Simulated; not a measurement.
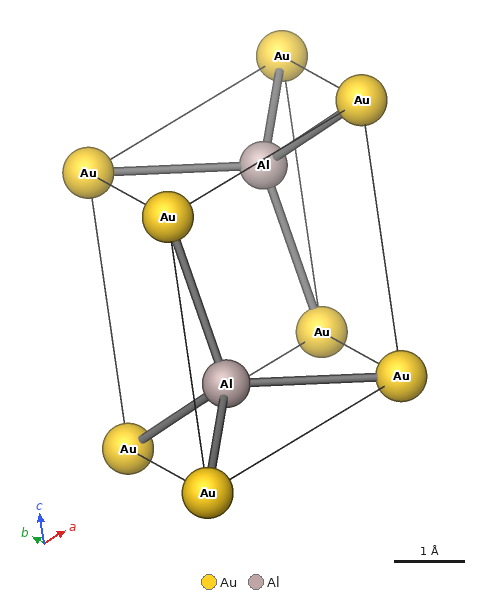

The figure gives a ball-and-stick picture of the atoms, viewed slightly off an axis. Thin lines show the simulation cell, with boundary atoms drawn in all their periodic places.

```xyz
3
Lattice="0.0000 3.0338 3.0338 3.0338 0.0000 3.0338 3.0338 3.0338 0.0000" Properties=species:S:1:pos:R:3 pbc="T T T"
Au    0.0000    0.0000    0.0000
Al    1.5169    1.5169    1.5169
Al    4.5507    4.5507    4.5507
```

Electronic-structure method: DFT, PAW plane waves, PBE, spin-orbit. Parameters: E_cut = 420 eV, k-point mesh 10×10×10, Fermi-Dirac smearing of 0.12 eV, no moments seeded, so the run stays non-magnetic, spinor wavefunctions.

> Give the Bader charge of each element.

Al +1.70 e; Au -3.40 e.

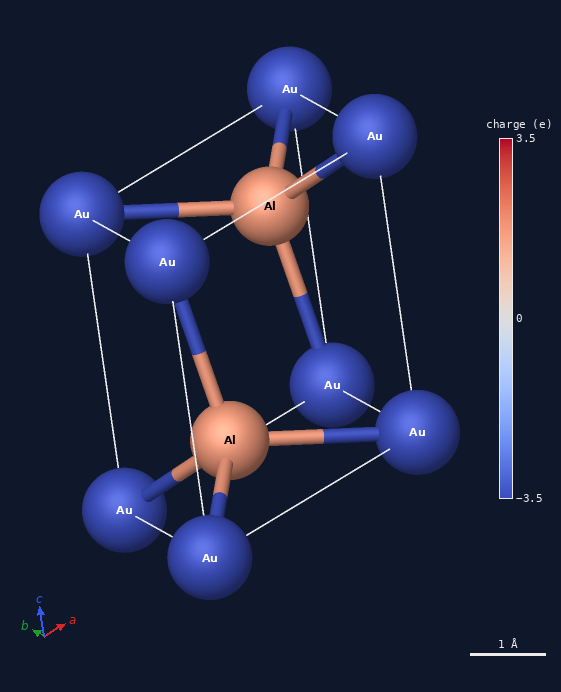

The atoms coloured by those charges.

Note that this is a structure as deposited in the Crystallography Open Database, scaled to 103.4 % of the listed volume, and that it hasn't been relaxed. It went into a calculation with the program.

Timing: the run behind this (3 atoms in its input) needed 39 s of wall time on 2 threads (processor not recorded). The program was a development build.
